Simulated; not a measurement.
# Geometry relaxation, with input and output: C30N (part 1 of 2)

C30N (defect cell, 31 atoms in the cell), computed with DFT PBE+D3(BJ), scalar-relativistic, plane waves, PAW, no spin polarisation.

The structure derives from a Materials Project entry. It belongs to a series of runs on one base structure; here: N on a C site beside a C vacancy, charge +0, atoms relaxed.

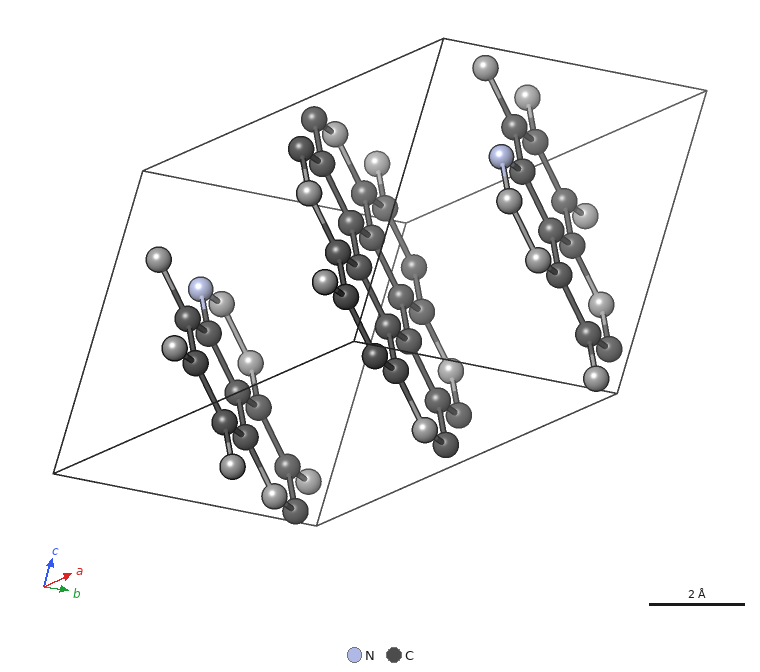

Figure 1. The structure as given in the input (ball-and-stick view of the cell of the calculation, seen at an oblique angle; neighbours outside the cell are drawn fainter). Near neighbours in the crystal (not all of them lie inside the picture): N has 2 C at 1.42 Å; C has 3 C at 1.42 Å; C has 2 C at 1.42 Å; C has 2 C at 1.42 Å and 1 N at 1.42 Å.

## Input
```yaml
crystal:
  lattice:
    - [0.0, 0.0, 7.134852261]
    - [1.232369048, 6.4035774147, 3.5674261305]
    - [-6.1618452403, 2.1345258048, 3.5674261305]
  atoms:
    - { symbol: "N", position: [0.0, 0.3333333333, 0.6666666667] }
    - { symbol: C, position: [0.5, 0.3333333333, 0.6666666667] }
    - { symbol: C, position: [0.25, 0.5833333333, 0.9166666667] }
    - { symbol: C, position: [0.75, 0.5833333333, 0.9166666667] }
    - { symbol: C, position: [0.875, 0.2083333333, 0.0416666667] }
    - { symbol: C, position: [0.375, 0.2083333333, 0.0416666667] }
    - { symbol: C, position: [0.125, 0.4583333333, 0.2916666667] }
    - { symbol: C, position: [0.625, 0.4583333333, 0.2916666667] }
    - { symbol: C, position: [0.875, 0.7083333333, 0.5416666667] }
    - { symbol: C, position: [0.375, 0.7083333333, 0.5416666667] }
    - { symbol: C, position: [0.125, 0.9583333333, 0.7916666667] }
    - { symbol: C, position: [0.625, 0.9583333333, 0.7916666667] }
    - { symbol: C, position: [0.0, 0.8333333333, 0.1666666667] }
    - { symbol: C, position: [0.5, 0.8333333333, 0.1666666667] }
    - { symbol: C, position: [0.25, 0.0833333333, 0.4166666667] }
    - { symbol: C, position: [0.75, 0.0833333333, 0.4166666667] }
    - { symbol: C, position: [0.125, 0.2916666667, 0.4583333333] }
    - { symbol: C, position: [0.625, 0.2916666667, 0.4583333333] }
    - { symbol: C, position: [0.375, 0.5416666667, 0.7083333333] }
    - { symbol: C, position: [0.875, 0.5416666667, 0.7083333333] }
    - { symbol: C, position: [0.5, 0.1666666667, 0.8333333333] }
    - { symbol: C, position: [0.25, 0.4166666667, 0.0833333333] }
    - { symbol: C, position: [0.75, 0.4166666667, 0.0833333333] }
    - { symbol: C, position: [0.0, 0.6666666667, 0.3333333333] }
    - { symbol: C, position: [0.5, 0.6666666667, 0.3333333333] }
    - { symbol: C, position: [0.25, 0.9166666667, 0.5833333333] }
    - { symbol: C, position: [0.75, 0.9166666667, 0.5833333333] }
    - { symbol: C, position: [0.125, 0.7916666667, 0.9583333333] }
    - { symbol: C, position: [0.625, 0.7916666667, 0.9583333333] }
    - { symbol: C, position: [0.375, 0.0416666667, 0.2083333333] }
    - { symbol: C, position: [0.875, 0.0416666667, 0.2083333333] }
basis:
  ecutwfc: 420
  xc_grid: 2
kpoints:
  mp_grid: { grid: [4, 4, 4], shift: [0.0, 0.0, 0.0] }
hamiltonian:
  xc: pbe
  dispersion: d3bj
scf:
  occupations: { method: gaussian, width: 0.1 }
output:
  forces: true
  stress: false
  eigenvalues: true
relax:
  adjacent_minimum: "off"
  f_tol: 0.02
  max_steps: 60
```

Launch command:
```bash
dft run input.yaml --threads 4 --pin off --max-ram 8192MiB --backend cpu --events-out ev --progress --plain --runs-dir out
```

## Log
```
Engine: dft, x86_64-unknown-linux-gnu
Pseudopotentials: kind: paw
Pseudopotential: N, paw, valence charge 5, recommended cutoff 420 eV (normal), N.paw
Pseudopotential: C, paw, valence charge 4, recommended cutoff 420 eV (normal), C.paw
Functional definition: PBE
  parameter kappa = 0.804
  parameter beta = 0.06672455060314922
  exchange = pbe_x(kappa = kappa, mu = beta*pi^2/3)
  correlation = pbe_c(beta = beta)
Crystal: 31 atoms, lattice volume = 300.294 Å³
Basis set: ecut = 420 eV, 5865 PW (Γ), exchange–correlation on 96×100×100 points (8 copies of the dense FFT grid, shifted against one another)
Bands: 94, of which v1, the nominal top of the filled ones, is band 63 counted from 1 (62 counted from 0)
Symmetry: 4 space group operations
Space group: Imm2 (ITA 44), of the structure as read, at distance tolerance 6.7e-5 Å
k-points: 18 of 64 (time reversal used)
Non-local potential: N, projectors of the file, l = 0: 2, l = 1: 2, l = 2: 1
Non-local potential: C, projectors of the file, l = 0: 2, l = 1: 2, l = 2: 1
PAW form: soft (Blöchl's): semilocal exchange-correlation on the pseudo side does not see the compensation charge
PAW one-centre angular grid: N, 110 points (default); XC on 64 Gauss nodes
PAW one-centre angular grid: C, 110 points (default); XC on 64 Gauss nodes
Initial density: superposition of atomic densities (neutral atoms: chi_scale 0, normalization atom), corrected by the library's trained network
Initial wavefunctions: pseudopotential atomic-orbital guess
Functional: x = pbe(κ = 0.804, μ = 0.2195149727645171), c = pbe(β = 0.06672455060314922)
SCF iter   1: F=—  HF=-7909.516685 eV  |F-HF|=—  |Δ(HF+E_count)|=         —  Δρ=1.38e-2  dr2=7.57e-1  ethr=1.77e-3  ⟨swp⟩=7.8  Hψ=8619  notcnv=0  defer=246
preconditioner: auto → LDOS  [metal: Δε(μ)=0.075 eV  Ē_g=15.095 eV  σ=0.100 eV  W_gap=0.40  n_scr=66 (ndim 8)  ℏωp=24.0 eV  f_vac=0.052  D(μ)=3.95/eV (n_scr^D=16)  β→1.0]
SCF iter   2: F=—  HF=-7909.444346 eV  |F-HF|=—  |Δ(HF+E_count)|=   7.23e-2  Δρ=1.75e-2  dr2=8.39e-1  ethr=6.05e-4  ⟨swp⟩=2.1  Hψ=2652  notcnv=0  defer=421
SCF iter   3: F=—  HF=-7909.363726 eV  |F-HF|=—  |Δ(HF+E_count)|=   8.06e-2  Δρ=2.25e-3  dr2=2.34e-2  ethr=6.05e-4  ⟨swp⟩=2.0  Hψ=1721  notcnv=0  defer=401
SCF iter   4: F=—  HF=-7909.363925 eV  |F-HF|=—  |Δ(HF+E_count)|=   1.98e-4  Δρ=2.16e-3  dr2=1.74e-2  ethr=1.87e-5  ⟨swp⟩=2.1  Hψ=2287  notcnv=0  defer=368
SCF iter   5: F=—  HF=-7909.363059 eV  |F-HF|=—  |Δ(HF+E_count)|=   8.65e-4  Δρ=1.21e-3  dr2=7.39e-3  ethr=1.39e-5  ⟨swp⟩=1.0  Hψ=1268  notcnv=0  defer=368
SCF iter   6: F=—  HF=-7909.362159 eV  |F-HF|=—  |Δ(HF+E_count)|=   9.01e-4  Δρ=6.36e-4  dr2=2.16e-3  ethr=5.91e-6  ⟨swp⟩=2.2  Hψ=1830  notcnv=0  defer=368
SCF iter   7: F=—  HF=-7909.361768 eV  |F-HF|=—  |Δ(HF+E_count)|=   3.91e-4  Δρ=3.10e-4  dr2=4.69e-4  ethr=1.73e-6  ⟨swp⟩=2.2  Hψ=2066  notcnv=0  defer=368
SCF iter   8: F=—  HF=-7909.361698 eV  |F-HF|=—  |Δ(HF+E_count)|=   7.04e-5  Δρ=1.78e-4  dr2=1.33e-4  ethr=3.75e-7  ⟨swp⟩=2.2  Hψ=1920  notcnv=0  defer=369
SCF iter   9: F=—  HF=-7909.361690 eV  |F-HF|=—  |Δ(HF+E_count)|=   7.91e-6  Δρ=7.48e-5  dr2=2.29e-5  ethr=1.07e-7  ⟨swp⟩=2.0  Hψ=2022  notcnv=0  defer=369
SCF iter  10: F=-7909.361687 eV  HF=-7909.361687 eV  |F-HF|=4.72e-7  |Δ(HF+E_count)|=   2.26e-6  Δρ=2.63e-5  dr2=1.78e-6  ethr=8.00e-9  ⟨swp⟩=20.9  Hψ=12228  notcnv=0
SCF 1 converged in 10 iterations: F = -7909.361687 eV  dr2 = 1.78e-6
  greatest PAW one-centre occupation: 0.805 electrons in one spin orbital (limit 2), on the N atom at site 0 (counted from 0), in its partial waves of l = 0
relax step   1: F+E_penalty+E_count = -7909.36168694 eV  Δ(F+E_penalty+E_count) = +0.000e0 eV  max|allowed force component| = 2.773e0 eV/Å  Δτ_max = 0.0000 Å  (10 SCF iters, dr2 threshold 1.00e-5 eV, accepted)
Initial density: handed on by an earlier stage of this run
Initial wavefunctions: those handed on with the density
iter 1 solved again at ethr=3.57e-4 eV; its pass at ethr=3.10e-3 eV (dr2=4.46e-1 eV) is discarded
SCF iter   1: F=—  HF=-7910.138019 eV  |F-HF|=—  |Δ(HF+E_count)|=         —  Δρ=1.29e-2  dr2=4.49e-1  ethr=3.57e-4  ⟨swp⟩=1.0  Hψ=5656  notcnv=0  defer=419
preconditioner: auto → LDOS  [metal: Δε(μ)=0.010 eV  Ē_g=15.096 eV  σ=0.100 eV  W_gap=0.05  n_scr=66 (ndim 8)  ℏωp=24.0 eV  f_vac=0.060  D(μ)=3.84/eV (n_scr^D=16)  β→1.0]
SCF iter   2: F=—  HF=-7910.063887 eV  |F-HF|=—  |Δ(HF+E_count)|=   7.41e-2  Δρ=6.22e-3  dr2=1.25e-1  ethr=3.57e-4  ⟨swp⟩=2.0  Hψ=2528  notcnv=0  defer=419
SCF iter   3: F=—  HF=-7910.042991 eV  |F-HF|=—  |Δ(HF+E_count)|=   2.09e-2  Δρ=2.35e-3  dr2=2.41e-2  ethr=1.00e-4  ⟨swp⟩=2.0  Hψ=2886  notcnv=0  defer=425
SCF iter   4: F=—  HF=-7910.037911 eV  |F-HF|=—  |Δ(HF+E_count)|=   5.08e-3  Δρ=8.70e-4  dr2=4.07e-3  ethr=1.93e-5  ⟨swp⟩=2.0  Hψ=2120  notcnv=0  defer=425
SCF iter   5: F=—  HF=-7910.037358 eV  |F-HF|=—  |Δ(HF+E_count)|=   5.53e-4  Δρ=3.79e-4  dr2=5.41e-4  ethr=3.26e-6  ⟨swp⟩=2.0  Hψ=1878  notcnv=0  defer=425
SCF iter   6: F=—  HF=-7910.037300 eV  |F-HF|=—  |Δ(HF+E_count)|=   5.78e-5  Δρ=1.47e-4  dr2=5.57e-5  ethr=8.00e-8  ⟨swp⟩=14.1  Hψ=11276  notcnv=0
SCF iter   7: F=-7910.037289 eV  HF=-7910.037295 eV  |F-HF|=5.72e-6  |Δ(HF+E_count)|=   5.41e-6  Δρ=4.50e-5  dr2=7.89e-6  ethr=4.46e-8  ⟨swp⟩=6.8  Hψ=6763  notcnv=0
SCF 2 converged in 7 iterations: F = -7910.037289 eV  dr2 = 7.89e-6
  greatest PAW one-centre occupation: 0.808 electrons in one spin orbital (limit 2), on the N atom at site 0 (counted from 0), in its partial waves of l = 0
relax step   2: F+E_penalty+E_count = -7910.03728900 eV  Δ(F+E_penalty+E_count) = -6.756e-1 eV  max|allowed force component| = 1.787e0 eV/Å  Δτ_max = 0.0739 Å  (7 SCF iters, dr2 threshold 1.00e-4 eV, accepted)
iter 1 solved again at ethr=2.56e-4 eV; its pass at ethr=3.10e-3 eV (dr2=3.20e-1 eV) is discarded
SCF iter   1: F=—  HF=-7910.326585 eV  |F-HF|=—  |Δ(HF+E_count)|=         —  Δρ=1.21e-2  dr2=3.22e-1  ethr=2.56e-4  ⟨swp⟩=1.0  Hψ=5710  notcnv=0  defer=415
preconditioner: auto → LDOS  [insulator: Δε(μ)=0.100 eV  Ē_g=15.086 eV  σ=0.100 eV  W_gap=0.52  n_scr=66 (ndim 8)  ℏωp=24.0 eV  f_vac=0.061  D(μ)=3.78/eV (n_scr^D=16)  ε∞_Penn≈3.5  β→1.0]
SCF iter   2: F=—  HF=-7910.278049 eV  |F-HF|=—  |Δ(HF+E_count)|=   4.85e-2  Δρ=5.66e-3  dr2=1.12e-1  ethr=2.56e-4  ⟨swp⟩=2.0  Hψ=2530  notcnv=0  defer=415
SCF iter   3: F=—  HF=-7910.253214 eV  |F-HF|=—  |Δ(HF+E_count)|=   2.48e-2  Δρ=2.22e-3  dr2=1.96e-2  ethr=8.99e-5  ⟨swp⟩=2.0  Hψ=2950  notcnv=0  defer=423
SCF iter   4: F=—  HF=-7910.248962 eV  |F-HF|=—  |Δ(HF+E_count)|=   4.25e-3  Δρ=6.95e-4  dr2=1.92e-3  ethr=1.57e-5  ⟨swp⟩=2.0  Hψ=2194  notcnv=0  defer=423
SCF iter   5: F=—  HF=-7910.248815 eV  |F-HF|=—  |Δ(HF+E_count)|=   1.47e-4  Δρ=3.23e-4  dr2=3.77e-4  ethr=1.54e-6  ⟨swp⟩=2.4  Hψ=2102  notcnv=0  defer=423
SCF iter   6: F=—  HF=-7910.248777 eV  |F-HF|=—  |Δ(HF+E_count)|=   3.81e-5  Δρ=1.25e-4  dr2=5.89e-5  ethr=8.00e-8  ⟨swp⟩=13.6  Hψ=11527  notcnv=0
SCF iter   7: F=-7910.248764 eV  HF=-7910.248767 eV  |F-HF|=2.59e-6  |Δ(HF+E_count)|=   1.07e-5  Δρ=3.42e-5  dr2=4.25e-6  ethr=4.72e-8  ⟨swp⟩=7.0  Hψ=6784  notcnv=0
SCF 3 converged in 7 iterations: F = -7910.248764 eV  dr2 = 4.25e-6
  greatest PAW one-centre occupation: 0.813 electrons in one spin orbital (limit 2), on the N atom at site 0 (counted from 0), in its partial waves of l = 0
relax step   3: F+E_penalty+E_count = -7910.24876397 eV  Δ(F+E_penalty+E_count) = -2.115e-1 eV  max|allowed force component| = 6.956e-1 eV/Å  Δτ_max = 0.0800 Å  (7 SCF iters, dr2 threshold 1.00e-4 eV, accepted)
SCF iter   1: F=—  HF=-7910.286612 eV  |F-HF|=—  |Δ(HF+E_count)|=         —  Δρ=3.89e-3  dr2=2.77e-2  ethr=3.63e-4  ⟨swp⟩=3.0  Hψ=3361  notcnv=0  defer=426
preconditioner: auto → LDOS  [metal: Δε(μ)=0.054 eV  Ē_g=15.043 eV  σ=0.100 eV  W_gap=0.29  n_scr=66 (ndim 8)  ℏωp=24.0 eV  f_vac=0.060  D(μ)=4.06/eV (n_scr^D=16)  β→1.0]
SCF iter   2: F=—  HF=-7910.283835 eV  |F-HF|=—  |Δ(HF+E_count)|=   2.78e-3  Δρ=2.13e-3  dr2=1.66e-2  ethr=2.22e-5  ⟨swp⟩=2.0  Hψ=2979  notcnv=0  defer=426
SCF iter   3: F=—  HF=-7910.279197 eV  |F-HF|=—  |Δ(HF+E_count)|=   4.64e-3  Δρ=6.42e-4  dr2=1.36e-3  ethr=1.33e-5  ⟨swp⟩=2.0  Hψ=2291  notcnv=0  defer=426
SCF iter   4: F=—  HF=-7910.278890 eV  |F-HF|=—  |Δ(HF+E_count)|=   3.07e-4  Δρ=1.13e-4  dr2=3.68e-5  ethr=1.09e-6  ⟨swp⟩=2.0  Hψ=2255  notcnv=0  defer=426
SCF iter   5: F=-7910.278887 eV  HF=-7910.278891 eV  |F-HF|=4.30e-6  |Δ(HF+E_count)|=   7.54e-7  Δρ=4.19e-5  dr2=6.65e-6  ethr=2.94e-8  ⟨swp⟩=13.8  Hψ=9227  notcnv=0
SCF 4 converged in 5 iterations: F = -7910.278887 eV  dr2 = 6.65e-6
  greatest PAW one-centre occupation: 0.810 electrons in one spin orbital (limit 2), on the N atom at site 0 (counted from 0), in its partial waves of l = 0
relax step   4: F+E_penalty+E_count = -7910.27888675 eV  Δ(F+E_penalty+E_count) = -3.012e-2 eV  max|allowed force component| = 7.481e-1 eV/Å  Δτ_max = 0.0390 Å  (5 SCF iters, dr2 threshold 7.33e-5 eV, accepted)
SCF iter   1: F=—  HF=-7910.298148 eV  |F-HF|=—  |Δ(HF+E_count)|=         —  Δρ=2.69e-3  dr2=1.47e-2  ethr=6.65e-5  ⟨swp⟩=3.0  Hψ=3385  notcnv=0  defer=378
preconditioner: auto → LDOS  [metal: Δε(μ)=0.062 eV  Ē_g=15.027 eV  σ=0.100 eV  W_gap=0.34  n_scr=66 (ndim 8)  ℏωp=24.0 eV  f_vac=0.060  D(μ)=3.77/eV (n_scr^D=16)  β→1.0]
SCF iter   2: F=—  HF=-7910.296345 eV  |F-HF|=—  |Δ(HF+E_count)|=   1.80e-3  Δρ=1.27e-3  dr2=6.00e-3  ethr=1.17e-5  ⟨swp⟩=2.0  Hψ=3088  notcnv=0  defer=397
SCF iter   3: F=—  HF=-7910.294978 eV  |F-HF|=—  |Δ(HF+E_count)|=   1.37e-3  Δρ=5.10e-4  dr2=9.72e-4  ethr=4.80e-6  ⟨swp⟩=2.0  Hψ=2310  notcnv=0  defer=397
SCF iter   4: F=—  HF=-7910.294791 eV  |F-HF|=—  |Δ(HF+E_count)|=   1.87e-4  Δρ=1.77e-4  dr2=1.24e-4  ethr=7.78e-7  ⟨swp⟩=2.0  Hψ=2171  notcnv=0  defer=397
SCF iter   5: F=-7910.294762 eV  HF=-7910.294780 eV  |F-HF|=1.87e-5  |Δ(HF+E_count)|=   1.02e-5  Δρ=7.89e-5  dr2=2.55e-5  ethr=6.78e-8  ⟨swp⟩=11.1  Hψ=8768  notcnv=0
SCF 5 converged in 5 iterations: F = -7910.294762 eV  dr2 = 2.55e-5
  greatest PAW one-centre occupation: 0.811 electrons in one spin orbital (limit 2), on the N atom at site 0 (counted from 0), in its partial waves of l = 0
relax step   5: F+E_penalty+E_count = -7910.29476173 eV  Δ(F+E_penalty+E_count) = -1.587e-2 eV  max|allowed force component| = 1.520e-1 eV/Å  Δτ_max = 0.0206 Å  (5 SCF iters, dr2 threshold 8.48e-5 eV, accepted)
SCF iter   1: F=—  HF=-7910.296589 eV  |F-HF|=—  |Δ(HF+E_count)|=         —  Δρ=7.13e-4  dr2=9.36e-4  ethr=1.14e-5  ⟨swp⟩=2.0  Hψ=3137  notcnv=0  defer=20
preconditioner: auto → LDOS  [metal: Δε(μ)=0.063 eV  Ē_g=15.025 eV  σ=0.100 eV  W_gap=0.34  n_scr=66 (ndim 8)  ℏωp=24.0 eV  f_vac=0.060  D(μ)=3.73/eV (n_scr^D=16)  β→1.0]
SCF iter   2: F=—  HF=-7910.296317 eV  |F-HF|=—  |Δ(HF+E_count)|=   2.72e-4  Δρ=3.43e-4  dr2=4.84e-4  ethr=7.49e-7  ⟨swp⟩=2.0  Hψ=2976  notcnv=0  defer=19
SCF iter   3: F=—  HF=-7910.296180 eV  |F-HF|=—  |Δ(HF+E_count)|=   1.37e-4  Δρ=1.17e-4  dr2=4.70e-5  ethr=3.87e-7  ⟨swp⟩=2.0  Hψ=2247  notcnv=0  defer=19
SCF iter   4: F=—  HF=-7910.296171 eV  |F-HF|=—  |Δ(HF+E_count)|=   9.00e-6  Δρ=4.13e-5  dr2=6.45e-6  ethr=3.76e-8  ⟨swp⟩=2.0  Hψ=2250  notcnv=0  defer=19
SCF iter   5: F=—  HF=-7910.296170 eV  |F-HF|=—  |Δ(HF+E_count)|=   7.11e-7  Δρ=1.95e-5  dr2=1.76e-6  ethr=1.15e-9  ⟨swp⟩=11.8  Hψ=8118  notcnv=0
SCF iter   6: F=-7910.296170 eV  HF=-7910.296170 eV  |F-HF|=2.18e-7  |Δ(HF+E_count)|=   1.93e-7  Δρ=9.60e-6  dr2=3.02e-7  ethr=1.15e-9  ⟨swp⟩=4.6  Hψ=5517  notcnv=0
SCF 6 converged in 6 iterations: F = -7910.296170 eV  dr2 = 3.02e-7
relax step   6: F+E_penalty+E_count = -7910.29616998 eV  Δ(F+E_penalty+E_count) = -1.408e-3 eV  max|allowed force component| = 1.508e-2 eV/Å  Δτ_max = 0.0066 Å  (6 SCF iters, dr2 threshold 1.44e-6 eV, accepted)
iter 1 solved again at ethr=2.40e-10 eV; its pass at ethr=3.10e-3 eV (dr2=3.00e-7 eV) is discarded
SCF iter   1: F=—  HF=-7910.296176 eV  |F-HF|=—  |Δ(HF+E_count)|=         —  Δρ=9.58e-6  dr2=3.01e-7  ethr=2.40e-10  ⟨swp⟩=1.0  Hψ=4068  notcnv=0
preconditioner: auto → LDOS  [metal: Δε(μ)=0.063 eV  Ē_g=15.026 eV  σ=0.100 eV  W_gap=0.34  n_scr=66 (ndim 8)  ℏωp=24.0 eV  f_vac=0.060  D(μ)=3.75/eV (n_scr^D=16)  β→1.0]
SCF iter   2: F=—  HF=-7910.296170 eV  |F-HF|=—  |Δ(HF+E_count)|=   6.04e-6  Δρ=8.00e-6  dr2=3.05e-7  ethr=2.40e-10  ⟨swp⟩=2.0  Hψ=2393  notcnv=0
SCF iter   3: F=-7910.296170 eV  HF=-7910.296170 eV  |F-HF|=3.42e-8  |Δ(HF+E_count)|=   6.20e-8  Δρ=3.42e-6  dr2=4.49e-8  ethr=8.00e-11  ⟨swp⟩=3.5  Hψ=6585  notcnv=0
SCF 7 converged in 3 iterations: F = -7910.296170 eV  dr2 = 4.49e-8
relax step   7: F+E_penalty+E_count = -7910.29617012 eV  Δ(F+E_penalty+E_count) = -1.349e-7 eV  max|allowed force component| = 1.515e-2 eV/Å  Δτ_max = 0.0000 Å  (3 SCF iters, accepted)
```

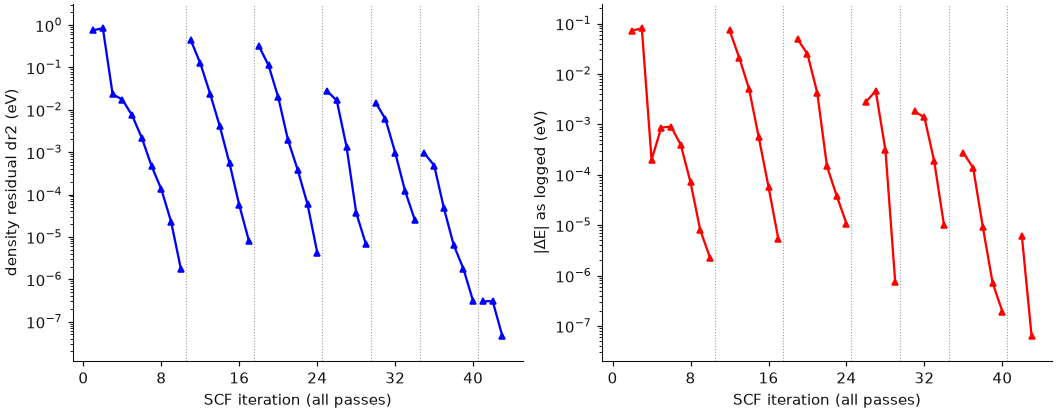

Figure 2. Convergence of the self-consistent field: density residual dr2 and size of the energy change against the SCF iteration. The dotted lines part the SCF passes of the relaxation: geometry steps, rejected trials and re-solves on a re-selected basis. The 7 passes take 3 to 10 iterations each, 43 in all.

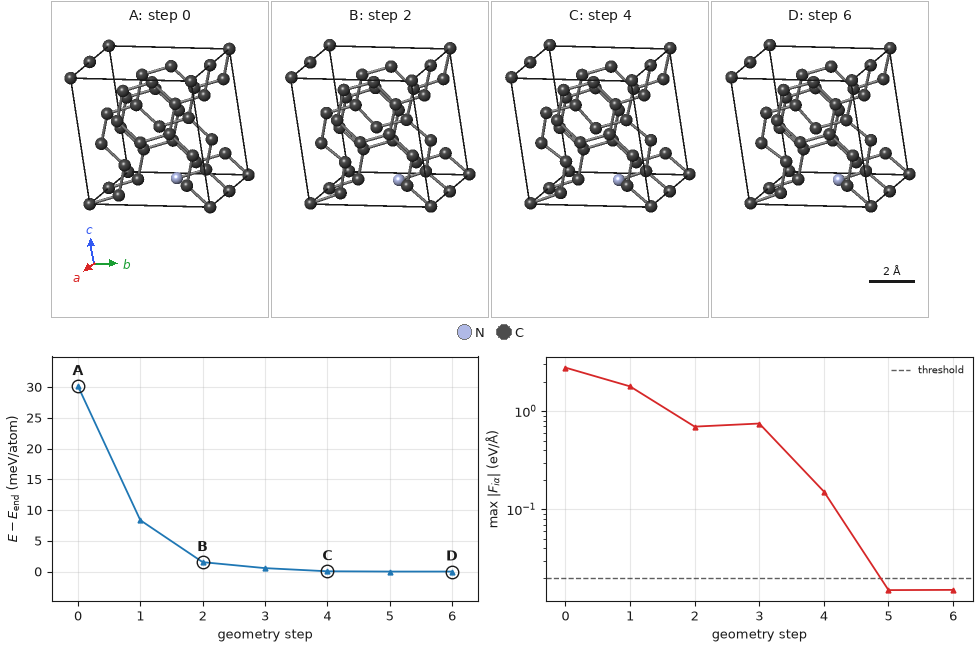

Figure 3. Frames of the relaxation (ball-and-stick view of the cell of the calculation (origin shifted), seen slightly off an axis) above the curves, on which the letters mark them (the first geometry is step 0 here and step 1 in the log).

A run of the PBE+D3(BJ) relaxation behind this (31 atoms in its input) needed 39 s (wall time) on 4 threads of AMD EPYC 9R45 (Zen 5), with a peak memory of 1.1 GiB. The host was shared, and the program was a development build.
